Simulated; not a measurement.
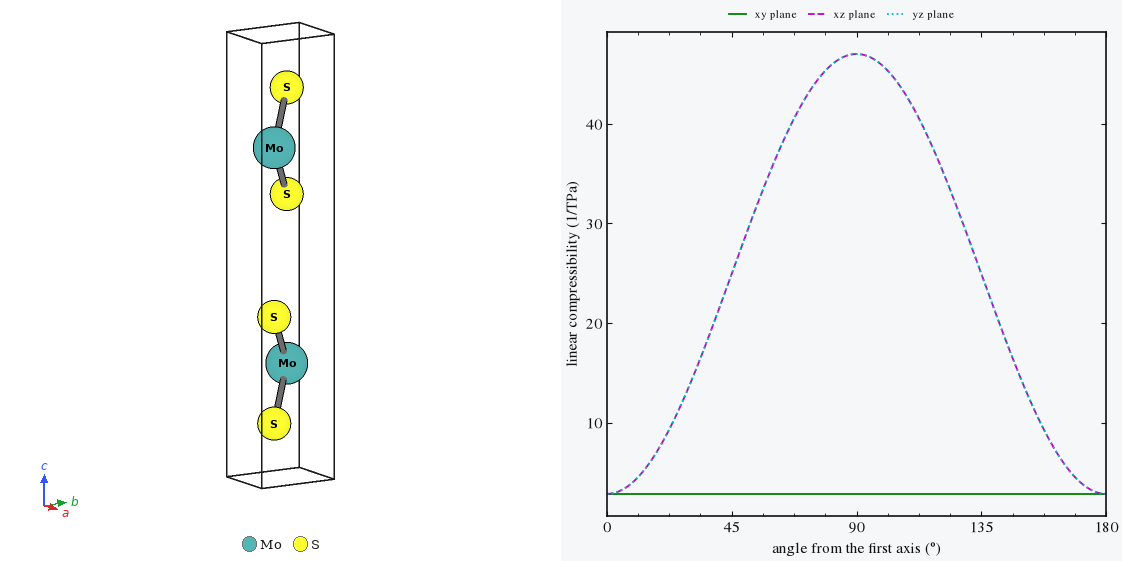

Plotted: linear compressibility under hydrostatic pressure as a function of direction in the xy, xz and yz planes for MoS₂, space group P6_3/mmc (No. 194). The cell is drawn beside the plot.

The given structure:
```
CELL_PARAMETERS angstrom
3.18459 0.00000 0.00000
-1.59230 2.75794 0.00000
0.00000 0.00000 12.96394
ATOMIC_POSITIONS crystal
Mo 0.33333 0.66667 0.25000
Mo 0.66667 0.33333 0.75000
S 0.33333 0.66667 0.63025
S 0.66667 0.33333 0.13025
S 0.33333 0.66667 0.86975
S 0.66667 0.33333 0.36975
```

Method: plane-wave density functional theory, PAW datasets, Gaussian smearing 0.05 eV: elastic constants from the stress of strained cells with relaxed atoms, Voigt order in the Cartesian frame of the cell vectors, engineering shear strains. Level: r2SCAN, collinear spin. The state reached is without moments.

| setting | value |
| --- | --- |
| PAW set | soft_2 |
| wave cutoff | 500 eV |
| k mesh | 8×8×2 |

> How much does each axis shrink under pressure?

The linear compressibility is 2.84, 2.84 and 47 1/TPa along x, y and z.

Note: no dispersion term, layers or molecules are underbound; in some of the runs the starting moments died away.

The computed values:

Stiffness matrix C (GPa), Voigt order:
```
       xx     yy    zz   yz   xz    xy
xx  217.2   57.3   4.7  0.0  0.0   0.0
yy   57.3  217.2   4.7  0.0  0.0   0.0
zz    4.7    4.7  20.7  0.0  0.0   0.0
yz    0.0    0.0   0.0  7.8  0.0   0.0
xz    0.0    0.0   0.0  0.0  7.8   0.0
xy    0.0    0.0   0.0  0.0  0.0  79.9
```

Run time: the r2SCAN elastic-constant run behind this (6 atoms in its input) took 4.6 min of wall time on 4 threads of Arm Neoverse V1, with a peak memory of 0.99 GiB. The command was `dft run input.yaml --threads 4 --pin off --max-ram 7168MiB --backend cpu --events-out ev --progress --plain --runs-dir out`. The host was shared with other jobs. The program was a development build.
